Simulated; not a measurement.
Geometry relaxation of CrGa$_{15}$O$_{24}$ (part 4 of 4)

CrGa$_{15}$O$_{24}$ (defect cell, 40 atoms in the cell); DFT PBE, scalar-relativistic, plane waves, PAW, spin-polarised; cutoff 420 eV, 2×2×2 k-mesh, Gaussian smearing of 0.01 eV, collinear spins. The structure derives from a Materials Project entry. It belongs to a series of runs on one base structure; here: Cr on a Ga site (c), charge +0, atoms relaxed at the host's cell.

### Trajectory as extended XYZ, continued
```
40
Lattice="-5.0576 -2.9200 4.5409 5.0576 -2.9200 4.5409 0.0000 5.8400 4.5409" Properties=species:S:1:pos:R:3:forces:R:3 step=3 energy=-73754.23839
Cr    0.0000    0.0000   11.5629    0.0000   0.0000   0.0686
Ga   -0.0004    2.9218    7.1195   -0.0017   0.0327  -0.0130
Ga    2.5305   -1.4606    7.1195    0.0292  -0.0148  -0.0130
Ga   -2.5302   -1.4612    7.1195   -0.0274  -0.0178  -0.0130
Ga    0.0000    0.0000    8.7674    0.0000   0.0000  -0.2521
Ga   -0.0003    2.9247    4.2350   -0.0399   0.0733  -0.0607
Ga    2.5330   -1.4621    4.2350    0.0834  -0.0021  -0.0607
Ga   -2.5327   -1.4626    4.2350   -0.0436  -0.0712  -0.0607
Ga    0.0000    0.0000    1.9628    0.0000   0.0000  -0.0192
Ga    0.0008   -2.9216    6.5112   -0.0430   0.0281   0.0752
Ga   -2.5306    1.4601    6.5112    0.0459   0.0232   0.0752
Ga    2.5298    1.4615    6.5112   -0.0029  -0.0513   0.0752
Ga    0.0000    0.0000    4.8501    0.0000   0.0000  -0.0339
Ga   -0.0021   -2.9264    9.3880   -0.0573  -0.1241  -0.0757
Ga   -2.5333    1.4650    9.3880   -0.0788   0.1117  -0.0757
Ga    2.5353    1.4614    9.3880    0.1361   0.0124  -0.0757
O     0.7679    1.5928    5.6792    0.0106  -0.0026   0.0093
O     0.7625   -1.3282   10.2201    0.0039   0.0144   0.0301
O    -1.7603   -2.7893    5.6798    0.0097  -0.0080   0.0043
O     3.2939   -2.7874    5.6803   -0.0241   0.0094   0.0270
O     0.9955   -1.4614    5.6792   -0.0076  -0.0079   0.0093
O    -4.0609   -1.4589    5.6803    0.0202   0.0162   0.0270
O    -1.5315    0.0037   10.2201    0.0106  -0.0106   0.0301
O    -1.5355    2.9191    5.6798   -0.0117  -0.0044   0.0043
O    -1.7633   -0.1314    5.6792   -0.0031   0.0105   0.0093
O     3.2958   -0.1298    5.6798    0.0021   0.0124   0.0043
O     0.7670    4.2463    5.6803    0.0039  -0.0256   0.0270
O     0.7690    1.3244   10.2201   -0.0145  -0.0038   0.0301
O    -0.7690   -1.5946    7.9502    0.0274   0.0584   0.0427
O    -0.7648    1.3289    3.4071   -0.0061  -0.0004   0.0110
O     1.7599    2.7865    7.9507   -0.0179  -0.0241   0.0118
O    -3.3107    2.7877    7.9487    0.0704  -0.0150   0.0169
O     1.7655    0.1313    7.9502   -0.0643  -0.0054   0.0427
O    -3.2931    0.1309    7.9507    0.0299  -0.0035   0.0118
O    -0.7589   -4.2610    7.9487   -0.0222   0.0684   0.0169
O    -0.7685   -1.3268    3.4071    0.0034  -0.0051   0.0110
O    -0.9964    1.4633    7.9502    0.0368  -0.0529   0.0427
O     4.0696    1.4732    7.9487   -0.0481  -0.0535   0.0169
O     1.5333   -0.0021    3.4071    0.0027   0.0055   0.0110
O     1.5332   -2.9174    7.9507   -0.0119   0.0276   0.0118
40
Lattice="-5.0576 -2.9200 4.5409 5.0576 -2.9200 4.5409 0.0000 5.8400 4.5409" Properties=species:S:1:pos:R:3:forces:R:3 step=4 energy=-73754.22515 accepted=F
Cr    0.0000    0.0000   11.5627    0.0000   0.0000  -0.1887
Ga    0.0000    2.9267    7.1114    0.0112  -0.0044  -0.0127
Ga    2.5346   -1.4634    7.1114   -0.0094  -0.0075  -0.0127
Ga   -2.5346   -1.4633    7.1114   -0.0018   0.0118  -0.0127
Ga    0.0000    0.0000    8.6895    0.0000   0.0000   0.5216
Ga   -0.0016    2.9306    4.2265    0.0185  -0.0539   0.0487
Ga    2.5388   -1.4639    4.2265   -0.0559   0.0110   0.0487
Ga   -2.5372   -1.4667    4.2265    0.0374   0.0429   0.0487
Ga    0.0000    0.0000    1.9512    0.0000   0.0000   0.0735
Ga    0.0021   -2.9305    6.5152    0.0065   0.0855  -0.0595
Ga   -2.5389    1.4634    6.5152    0.0708  -0.0484  -0.0595
Ga    2.5368    1.4671    6.5152   -0.0773  -0.0371  -0.0595
Ga    0.0000    0.0000    4.8359    0.0000   0.0000   0.1146
Ga   -0.0044   -2.9299    9.3854    0.0009   0.0382   0.0747
Ga   -2.5352    1.4688    9.3854    0.0326  -0.0199   0.0747
Ga    2.5396    1.4612    9.3854   -0.0335  -0.0183   0.0747
O     0.7696    1.5913    5.6835   -0.0026  -0.0019  -0.0175
O     0.7575   -1.3316   10.2337   -0.0309   0.0266  -0.0827
O    -1.7585   -2.7915    5.6853   -0.0123   0.0015  -0.0151
O     3.2934   -2.7846    5.6845   -0.0096  -0.0070  -0.0148
O     0.9933   -1.4621    5.6835   -0.0003   0.0032  -0.0175
O    -4.0583   -1.4599    5.6845   -0.0013   0.0118  -0.0148
O    -1.5319    0.0098   10.2337    0.0385   0.0135  -0.0827
O    -1.5383    2.9186    5.6853    0.0075   0.0099  -0.0151
O    -1.7629   -0.1292    5.6835    0.0029  -0.0013  -0.0175
O     3.2967   -0.1271    5.6853    0.0048  -0.0114  -0.0151
O     0.7648    4.2445    5.6845    0.0108  -0.0048  -0.0148
O     0.7744    1.3218   10.2337   -0.0076  -0.0401  -0.0827
O    -0.7738   -1.5923    7.9527   -0.0267  -0.0584  -0.0434
O    -0.7624    1.3315    3.4076   -0.0122  -0.0092  -0.0187
O     1.7567    2.7813    7.9579   -0.0070   0.0215  -0.0012
O    -3.3071    2.7820    7.9606    0.0110  -0.0028  -0.0321
O     1.7659    0.1260    7.9527    0.0639   0.0061  -0.0434
O    -3.2870    0.1307    7.9579   -0.0151  -0.0168  -0.0012
O    -0.7557   -4.2550    7.9606   -0.0030   0.0109  -0.0321
O    -0.7719   -1.3260    3.4076    0.0141  -0.0059  -0.0187
O    -0.9920    1.4663    7.9527   -0.0372   0.0523  -0.0434
O     4.0628    1.4730    7.9606   -0.0079  -0.0081  -0.0321
O     1.5343   -0.0055    3.4076   -0.0019   0.0152  -0.0187
O     1.5303   -2.9120    7.9579    0.0221  -0.0047  -0.0012
40
Lattice="-5.0576 -2.9200 4.5409 5.0576 -2.9200 4.5409 0.0000 5.8400 4.5409" Properties=species:S:1:pos:R:3:forces:R:3 step=5 energy=-73754.24543
Cr    0.0000    0.0000   11.5572    0.0000   0.0000   0.0072
Ga    0.0014    2.9241    7.1167    0.0035  -0.0019   0.0000
Ga    2.5316   -1.4632    7.1167   -0.0034  -0.0021   0.0000
Ga   -2.5330   -1.4608    7.1167   -0.0001   0.0040   0.0000
Ga    0.0000    0.0000    8.7466    0.0000   0.0000   0.0081
Ga   -0.0020    2.9283    4.2302    0.0201  -0.0125  -0.0150
Ga    2.5370   -1.4624    4.2302   -0.0208  -0.0112  -0.0150
Ga   -2.5350   -1.4659    4.2302    0.0007   0.0236  -0.0150
Ga    0.0000    0.0000    1.9612    0.0000   0.0000   0.0172
Ga   -0.0018   -2.9194    6.5147    0.0142  -0.0039  -0.0046
Ga   -2.5274    1.4612    6.5147   -0.0104  -0.0103  -0.0046
Ga    2.5291    1.4582    6.5147   -0.0037   0.0142  -0.0046
Ga    0.0000    0.0000    4.8474    0.0000   0.0000   0.0041
Ga   -0.0064   -2.9325    9.3854    0.0132   0.0105  -0.0017
Ga   -2.5364    1.4718    9.3854    0.0025  -0.0167  -0.0017
Ga    2.5428    1.4607    9.3854   -0.0157   0.0062  -0.0017
O     0.7685    1.5914    5.6809    0.0045   0.0066  -0.0018
O     0.7611   -1.3292   10.2232    0.0118  -0.0039   0.0195
O    -1.7611   -2.7875    5.6811    0.0026  -0.0038   0.0038
O     3.2935   -2.7867    5.6828   -0.0003  -0.0010  -0.0048
O     0.9940   -1.4612    5.6809    0.0034  -0.0072  -0.0018
O    -4.0601   -1.4589    5.6828   -0.0007   0.0008  -0.0048
O    -1.5317    0.0055   10.2232   -0.0093  -0.0082   0.0195
O    -1.5335    2.9189    5.6811   -0.0046  -0.0003   0.0038
O    -1.7624   -0.1302    5.6809   -0.0079   0.0006  -0.0018
O     3.2946   -0.1314    5.6811    0.0020   0.0042   0.0038
O     0.7666    4.2456    5.6828    0.0010   0.0002  -0.0048
O     0.7706    1.3238   10.2232   -0.0025   0.0121   0.0195
O    -0.7715   -1.5912    7.9537   -0.0084  -0.0140  -0.0198
O    -0.7652    1.3291    3.4078    0.0058   0.0031   0.0013
O     1.7588    2.7832    7.9536    0.0097   0.0139   0.0115
O    -3.3054    2.7853    7.9500    0.0024  -0.0062  -0.0006
O     1.7638    0.1274    7.9537    0.0163  -0.0003  -0.0198
O    -3.2897    0.1315    7.9536   -0.0169   0.0014   0.0115
O    -0.7595   -4.2553    7.9500    0.0042   0.0052  -0.0006
O    -0.7685   -1.3272    3.4078   -0.0056   0.0035   0.0013
O    -0.9923    1.4638    7.9537   -0.0079   0.0142  -0.0198
O     4.0649    1.4699    7.9500   -0.0066   0.0010  -0.0006
O     1.5337   -0.0019    3.4078   -0.0002  -0.0065   0.0013
O     1.5310   -2.9147    7.9536    0.0072  -0.0153   0.0115
```

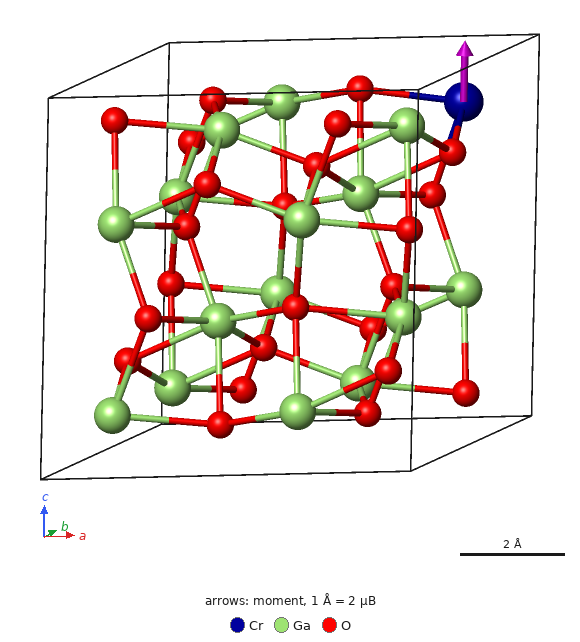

Figure 1. Magnetic moments of the sites as pink arrows (ball-and-stick view of the cell of the calculation, seen slightly off an axis); small moments hardly show. The run is collinear, so the axis drawn is arbitrary. Site moments: Cr1 (2.38 μB). They are counted near the atoms and needn't add up to the moment of the cell. Atoms are counted from 1 in the order of the input.

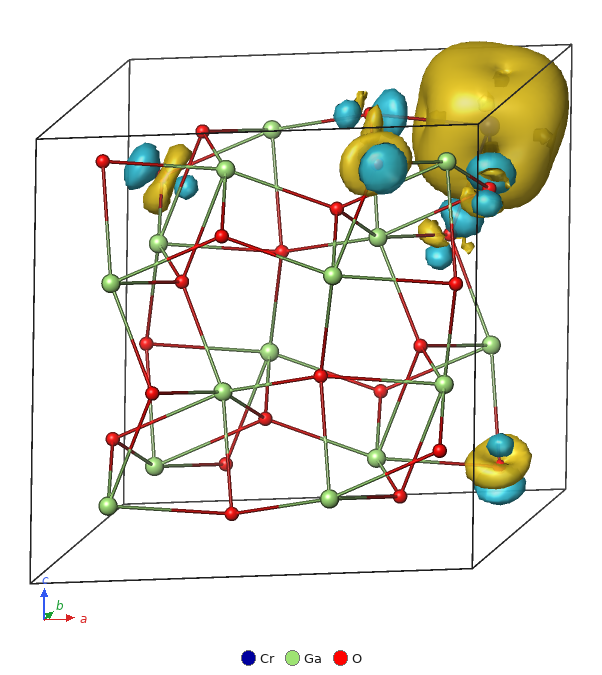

Figure 2. Isosurfaces of the spin density (up minus down) at +0.02 (yellow) and −0.02 e/Å³ (cyan), seen slightly off an axis. Sticks mark near contacts. The outline is the calculation cell. The spin density sits on Cr: +2.4 μB in one cell of 40 atoms. The cell of the calculation (40 atoms) carries 3.0 μB net. Core electrons are frozen (PAW), so the fields are smoothed inside the atomic spheres.

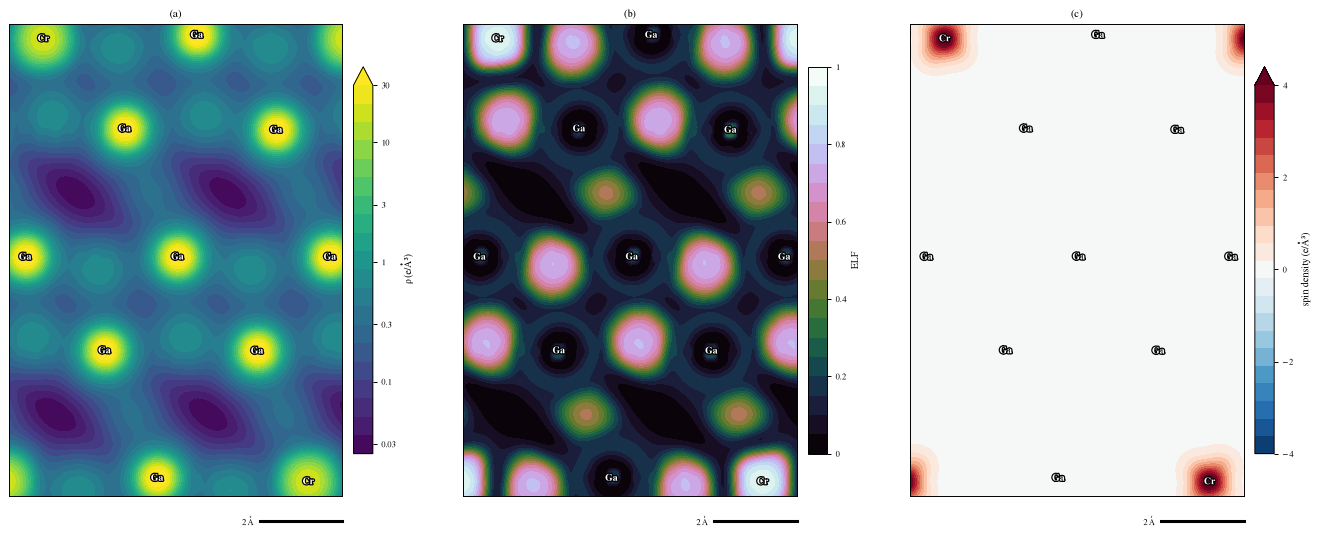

Figure 3. (a) valence pseudo-density; (b) electron localisation function; (c) spin density (up minus down) on the (011̄) plane of the calculation cell. Away from the nuclei the density in this plane falls to 0.02 e/Å³ at its lowest. The strong features right at Cr lie inside the PAW spheres (semicore, d or f shells) and say nothing about bonding. The spin density sits on Cr: +2.4 μB in one cell of 40 atoms. The cell of the calculation (40 atoms) carries 3.0 μB net.

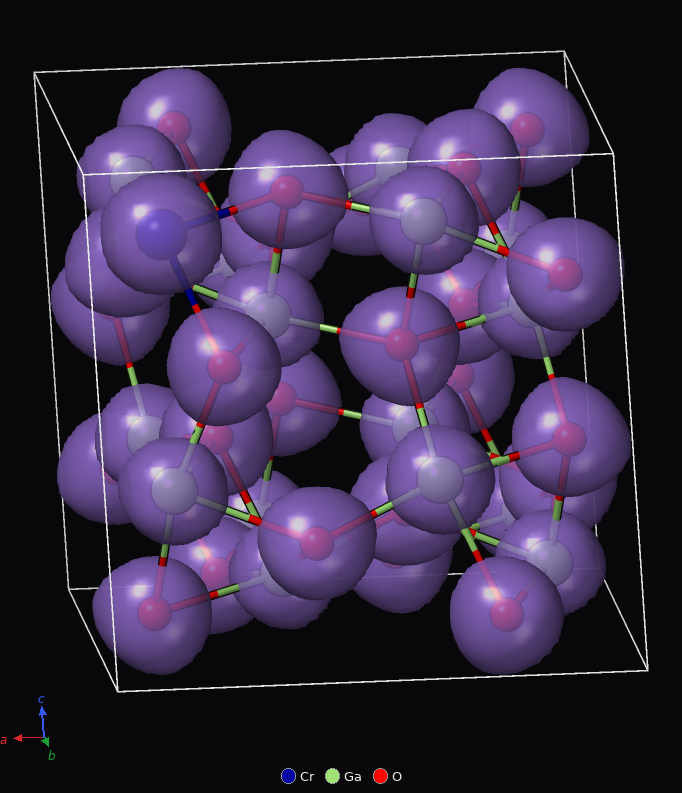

Figure 4. Isosurface of the valence charge density (pseudo) at 0.8 e/Å³ (purple), seen at an oblique angle. Sticks mark near contacts. The outline is the calculation cell. At this value the density breaks into separate islands; it holds about 75 % of the electrons treated as valence (semicore included). It is pinched off along the Ga–O (1.94 Å), Cr–O (1.99 Å), Cr–O (2.03 Å) and Ga–O (2.09 Å) contacts. On the grid the lowest density along these lines, outside the cores, is 0.66 e/Å³ (Ga–O, 1.94 Å), 0.59 e/Å³ (Cr–O, 1.99 Å), 0.54 e/Å³ (Cr–O, 2.03 Å) and 0.47 e/Å³ (Ga–O, 2.09 Å).

### Summary

- outcome: converged
- electrons treated: 353
- free energy: −73754.2454 eV
- Fermi energy: 11.390 eV
- gap on the k-point mesh: 2.25 eV
- net moment of the cell: 3.00 μB
- integrated absolute moment: 3.25 μB
- final volume: 402.37 Å³
- largest force (length of the vector) at the end: 0.028 eV/Å
- wall time: 29 s (CPU time 1.9 min)
- peak memory: 1.9 GiB

### Remarks

Semilocal DFT without U tends to delocalise the d electrons of such compounds and to underestimate the gap.

Hardware used: 4 threads of AMD EPYC 9R45 (Zen 5). The machine was shared, and the program was a development build.
